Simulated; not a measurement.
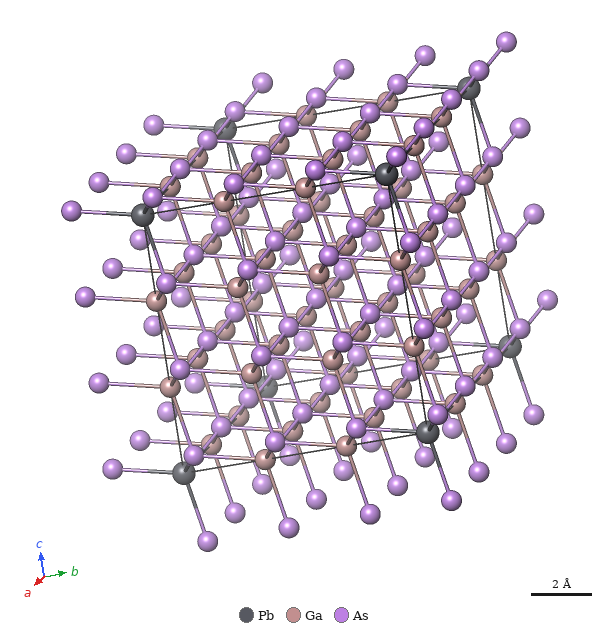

Structure drawing (ball-and-stick), viewed slightly off an axis. Lines trace the edges of the simulation cell. A few atoms beyond the faces are included.

Unit-cell dimensions: a = 11.99 Å, b = 11.99 Å, c = 11.99 Å, α = 60.00°, β = 60.00°, γ = 60.00°.

The composition is Ga$_{26}$As$_{27}$Pb.

Question: Lattice type?

Answer: Face-centred cubic.

Question: Describe the environment of the Pb atoms.

Answer: Four As in a tetrahedral arrangement at about 2.4 Å.

Question: How is Ga coordinated?

Answer: Each Ga has four As in a tetrahedral arrangement at about 2.4 Å.

Question: How far does the bonding extend?

Answer: The bonds build a three-dimensional framework.

The model was built from a structure as deposited in the Crystallography Open Database, repeated into a supercell with a point defect put in. Earlier steps of the study may have refined or changed the cell and positions. An electronic-structure calculation with the program was run on it.

At this level of theory the cell isn't at rest (compressed, at 5 GPa and force components up to 1.6 eV/Å), so its distances can differ from those at equilibrium, the more so the softer the solid.

The run behind this (54 atoms in its input) took 36 s of wall time on 4 threads of Intel Xeon 6975P-C (Granite Rapids), with a peak memory of 5.9 GiB. Launch command: `dft run input.yaml --threads 4 --pin off --max-ram 8192MiB --backend cpu --events-out ev --progress --plain --runs-dir out`. The host was shared with other jobs. The program was a development build.
